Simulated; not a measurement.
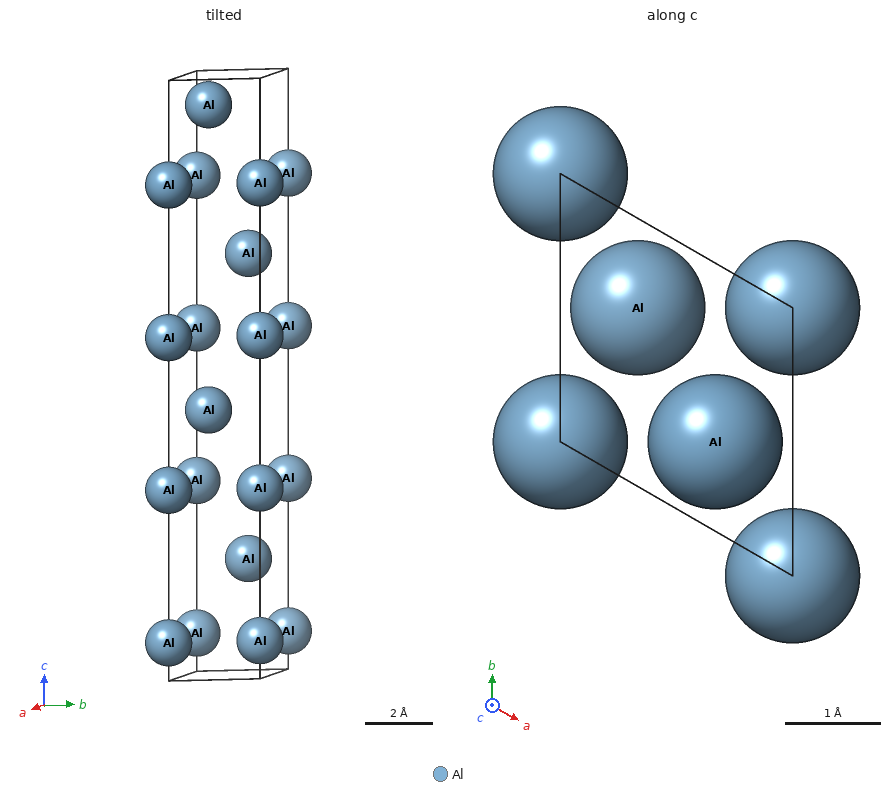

This spheres-only model is shown slightly off an axis and along the c axis. One conventional unit cell is framed, with atoms on its boundary repeated.

Question: How many atoms count towards one cell?

Answer: 8 (aluminium), counting shared atoms by their share.

Question: What lattice type does the structure have?

Answer: Primitive hexagonal lattice; the crystal system is trigonal.

Question: State the space group and its number.

Answer: P3m1 (No. 156).

Its origin is a structure listed in the Materials Project. The crystal was then opened or pressed together across a cut. It went into a calculation with the program.

At this level of theory the run's own cell isn't at rest (forces up to 1.4 eV/Å), so its distances can differ from those at equilibrium, the more so the softer the solid.

The r2SCAN single point behind this (8 atoms in its input) took 27 s of wall time on 2 threads of Intel Xeon Platinum 8259CL (Skylake/Cascade Lake), with a peak memory of 0.84 GiB. The host was shared with other jobs. The program was a development build.
